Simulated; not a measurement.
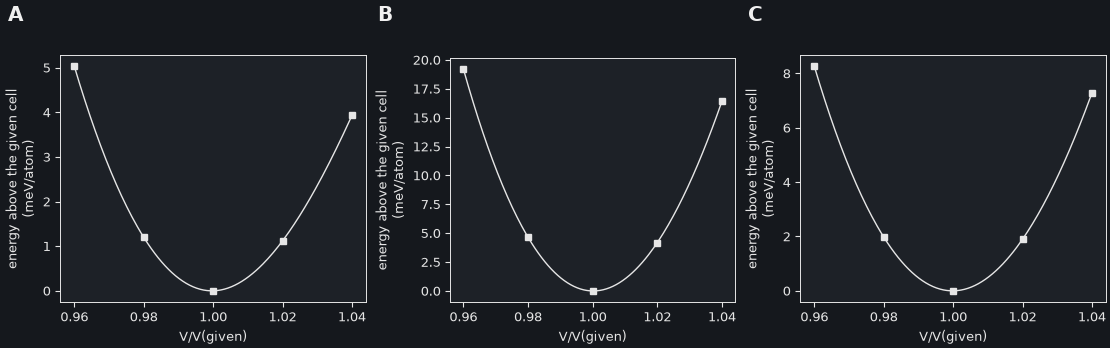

Each panel shows the energy above the given cell against V/V(given) for one of these solids: AlAs, F-43m (No. 216), 23.8 Å³/atom; BiTeBr, P3m1 (No. 156), 35.6 Å³/atom; TaC, Fm-3m (No. 225), 11.4 Å³/atom.

Computed with an electronic-structure code: plane-wave density functional theory, PAW datasets, Gaussian smearing 0.05 eV: equation of state, the given zero-pressure cell scaled in volume with shape and atoms relaxed (as far as symmetry leaves them free). Level: rPW86-PBE with rVV10, no spin polarisation. The state reached is without moments.

**Match the panels to the solids.**

A is BiTeBr (energy above the given cell from 0.00 meV/atom to 5.03 meV/atom); B is TaC (energy above the given cell from 0.00 meV/atom to 19.22 meV/atom); C is AlAs (energy above the given cell from 0.00 meV/atom to 8.26 meV/atom).

For BiTeBr, limits of the calculation: no spin-orbit coupling, which matters for these elements.

For TaC, limits of the calculation: no spin-orbit coupling, which matters for these elements.

Run times: 15 of the runs behind this (inputs of 2 to 3 atoms) took 0.7 to 14 s of wall time each (median 0.86 s), on 4 threads of Arm Neoverse V1. The hosts were shared, and the program was a development build.
